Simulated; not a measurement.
```
Fe O
1.0
     2.99171    0.00000    0.00000
    -1.49585    2.59089    0.00000
     0.00000    0.00000   14.76342
Fe O
3 6
Direct
  0.33333 0.66667 0.16667
  0.00000 0.00000 0.50000
  0.66667 0.33333 0.83333
  0.00000 0.00000 0.23208
  0.66667 0.33333 0.56542
  0.33333 0.66667 0.89875
  0.66667 0.33333 0.10125
  0.33333 0.66667 0.43458
  0.00000 0.00000 0.76792
```

Space group R-3m; a cell that goes back to a database of computed crystals (as listed there, or changed since), not necessarily the ambient phase; not relaxed (largest force 1.3 eV/Å); computed pressure about −19 GPa in this cell; spin-polarised.

The calculation used an electronic-structure code, Kohn-Sham DFT of a periodic cell, PBE, built-in PAW.

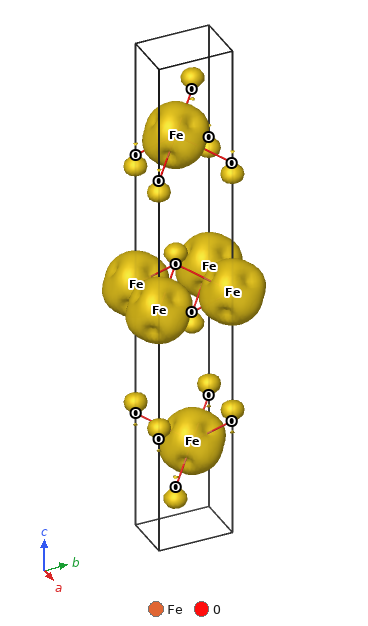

FeO2. Isosurface of the spin density (up minus down) at +0.06 e/Å³ (yellow), seen slightly off an axis. Sticks mark near contacts.

In a PAW calculation such maps are meaningful between the atoms, not at the nuclei.

> Where is the spin, and how is it ordered?

The largest spin moments sit on Fe: +1.7 μB (×3) in one cell of 9 atoms: parallel main moments, as the calculation's own cell holds one site of this kind. The cell of the calculation (3 atoms) carries 2.0 μB of net spin moment.

Run time: the PBE single point behind this (3 atoms in its input) took 5.5 s (wall time) on 2 threads of Intel Xeon 6975P-C (Granite Rapids), with a peak memory of 0.49 GiB. The command was `dft run input.yaml --threads 2 --pin off --max-ram 5632MiB --backend cpu --events-out ev --progress --plain --runs-dir out`. The host was shared, so the time is rough. The program was a development build.
